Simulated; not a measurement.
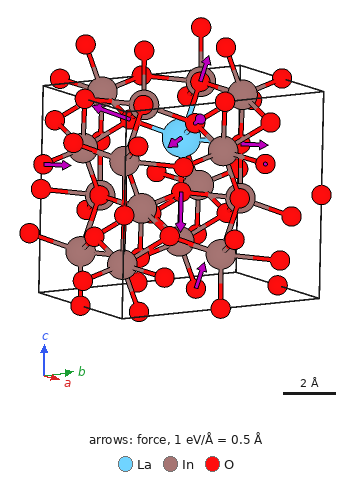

Starting geometry of a defect cell of composition LaIn15O24 with the computed forces as purple arrows. Style: ball-and-stick. Shown: the cell of the calculation (origin shifted), slightly off an axis.

These are results of an electronic-structure code, DFT PBE, scalar-relativistic, plane waves, PAW, not measurements. (plane-wave cutoff 420 eV; k-point mesh 2 × 2 × 2; occupations gaussian; smearing width 0.02 eV; mesh shifted by (0.5, 0.5, 0.5); no spin polarisation; atoms relaxed in a fixed cell; force threshold 0.03 eV/Å; at most 40 steps)

### Is this structure relaxed? If not, where do the atoms go?

It isn't relaxed: the largest force vector, on O atoms, is 3.28 eV/Å. The final displacements follow the starting forces only in part (cosine between the two patterns 0.79). The largest moves, 0.22 Å, are those of O atoms. By element the largest moves are O 0.22 Å, La 0.22 Å, In 0.06 Å. The lattice vectors keep their values. Among the contacts that change: La–O 2.288 → 2.505 Å, In–La 3.164 → 3.366 Å, La–O 2.156 → 2.294 Å, In–La 3.295 → 3.398 Å. Among the angles between lasting bonds that change: O–La–O 159.8° → 149.6°, La–O–In 131.4° → 122.2°, In–O–In 131.4° → 138.9°. The energy falls by 1.373 eV per cell of the calculation in 5 geometry steps. Largest force component: 3 eV/Å at the start, 0.028 eV/Å at the end. The run took 55 s on 8 threads of Arm Neoverse V1, on a shared host, peak memory 1.5 GiB.

Limits of the set-up: the periodic images lie only 8.1 Å apart, so the values are limited by the cell's size.
